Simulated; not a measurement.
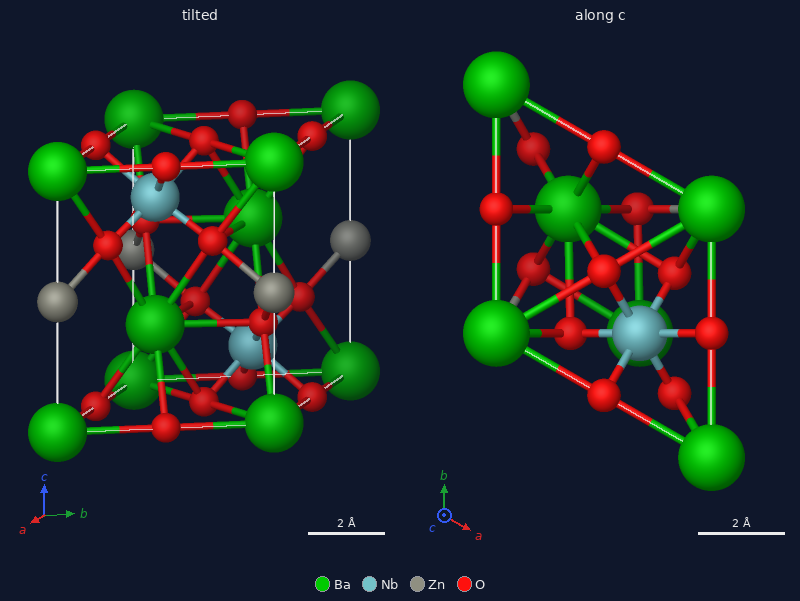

The image is a ball-and-stick drawing of a crystal, viewed slightly off an axis and along the c axis. The conventional unit cell is outlined; an atom on or near a face, edge or corner is repeated at each equivalent position.

Ba3Nb2ZnO9, space group P-3m1 (No. 164), a = 5.788 Å, b = 5.788 Å, c = 7.110 Å, α = 90.00°, β = 90.00°, γ = 120.00°. It derives from a structure listed in the Materials Project. Earlier steps of the study, as a rule a relaxation of our own, may have changed the cell and positions, so they can lie some per cent off the listed ones. A calculation with the program used it as input.

This one geometry was computed with an electronic-structure code (DFT, plane waves, PAW) at five levels of theory: r2SCAN, PBE with spin-orbit coupling, PBE0, PBE and HSE06. It was relaxed beforehand with r2SCAN.

Which level gives the highest pressure at this volume, and what does that say about its equilibrium volume?

Answer. Highest: PBE with spin-orbit coupling (3.3 GPa) and PBE (3.3 GPa), which points to the largest equilibrium volume. Lowest, with the smallest volume: PBE0 (-1.8 GPa) and HSE06 (-1.8 GPa). Levels within 0.5 GPa of each other can't be told apart.

How does the band gap change with the level of theory?

Answer. PBE with spin-orbit coupling: a gap of 2.94 eV, indirect; PBE: a gap of 2.96 eV, indirect; r2SCAN: a gap of 3.36 eV, indirect; HSE06: a gap of 4.35 eV, indirect; PBE0: a gap of 5.11 eV, indirect.

Collect the results in a table.

Answer.
| level | cutoff (eV) | k-mesh of the run's cell | gap (eV) | pressure (GPa) |
| --- | --- | --- | --- | --- |
| r2SCAN | 500 | 6×6×4 | 3.36 | 0.0 |
| PBE with spin-orbit coupling | 420 | 6×6×4 | 2.94 | 3.3 |
| PBE0 | 420 | 6×6×2 | 5.11 | -1.8 |
| PBE | 420 | 6×6×4 | 2.96 | 3.3 |
| HSE06 | 420 | 6×6×2 | 4.35 | -1.8 |

Gaps are taken on the k-mesh or band path of each run.

Time and hardware: 5 timed runs behind this (inputs of 15 atoms) needed 8.2 s to 4 min of wall time each (median 44 s), on one NVIDIA H100 GPU, with 2 threads of AMD EPYC 7R13 (Zen 3). Of these: r2SCAN single point, 8.2 s; PBE band structure, 9.3 s; HSE06 single point, 3 min; PBE0 single point, 4 min. Each time covers all that its run computed. The hosts were shared, so the times are rough. The program was a development build.
